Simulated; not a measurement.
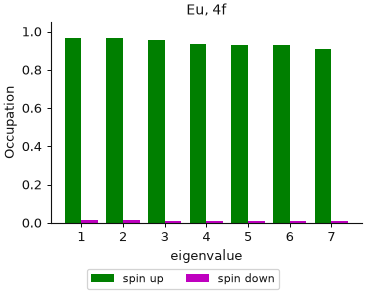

Eigenvalues of the local occupation matrix of the f shell (Löwdin-orthogonalised atomic projectors).

Input of the run:

```
crystal:
  lattice:
    - [3.96211929, 0.0, 0.0]
    - [0.0, 3.96211929, 0.0]
    - [0.0, 0.0, 8.67071028]
  atoms:
    - { symbol: Eu, position: [0.5, 0.0, 0.1708], spin: 7.0 }
    - { symbol: Eu, position: [0.0, 0.5, 0.8292], spin: 7.0 }
    - { symbol: Cu, position: [0.5, 0.5, 0.0] }
    - { symbol: Cu, position: [0.0, 0.0, 0.0] }
    - { symbol: S, position: [0.5, 0.0, 0.6646] }
    - { symbol: S, position: [0.0, 0.5, 0.3354] }
    - { symbol: F, position: [0.5, 0.5, 0.5] }
    - { symbol: F, position: [0.0, 0.0, 0.5] }
basis:
  ecutwfc: 420
kpoints:
  mp_grid: { grid: [4, 4, 2] }
hamiltonian:
  xc: pbesol
scf:
  occupations: { method: gaussian, width: 0.1 }
  lower_state_search: "off"
output:
  forces: true
  stress: true
  eigenvalues: true
  populations: true
  hubbard: { sites: [{ species: Eu, l: f }] }
magnetization:
  spin_polarized: true
```

Launched with:
```bash
dft run input.yaml --threads 8 --pin off --max-ram 14336MiB --backend cpu --events-out ev --progress --plain --runs-dir out
```

> How many states of the shell are filled, counting eigenvalues over 0.6?

Counting eigenvalues over 0.6 as filled, Eu has 7 filled f states (f⁷), 7 up and 0 down; the eigenvalues sum to 6.7.

The run may have settled in a state above the lowest, so this need not be the ground state. The atoms aren't at rest in this cell (largest force 7.4 eV/Å), so the relaxed material can differ. The k mesh is coarse for this system. The cell is at 12 GPa in this functional. Spin-orbit coupling is left out, which matters for Eu. Open shells can settle in several states, and this one need not be the lowest.

Run time: the PBEsol single point behind this (8 atoms in its input) took 7.6 s of wall time on 8 threads of Arm Neoverse V1, with a peak memory of 0.81 GiB. The host was shared, so the time is rough. The program was a development build.
